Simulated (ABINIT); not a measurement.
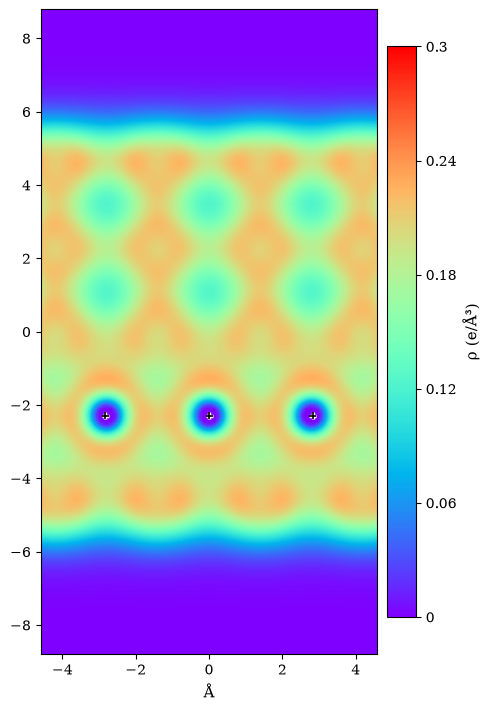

The valence electron density on a plane through atoms (crosses mark nuclei in the plane).

All numbers below come from Kohn-Sham DFT of a periodic cell, PBE, JTH PAW PBE v2.0 (ABINIT 10.8.3).

Candidates:
A. Al (slab), a = 2.83 Å, b = 2.83 Å, c = 24.19 Å, α = 90.00°, β = 90.00°, γ = 120.00°. 
B. TiO₂, a = 4.81 Å, b = 4.87 Å, c = 5.04 Å, α = 90.00°, β = 99.86°, γ = 90.00°. Space group P2₁/c; a cell that goes back to a database of computed crystals (as listed there, or changed since), not necessarily the ambient phase; computed pressure about 4 GPa in this cell.

### Which system is this?

Candidate A: Al on the (010) plane of the calculation cell, a cut from vacuum to vacuum, which holds Al. Al–Al (2.83 Å): ρ at the midpoint is about 0.21 e/Å³.

Of two timed runs behind this, the shorter needed 22 s of wall time and the longer 36 min, on 1 to 4 threads or MPI ranks of Arm Neoverse V2. For example: PBE single point, 36 min on one thread. The hosts were shared, so the times are rough.
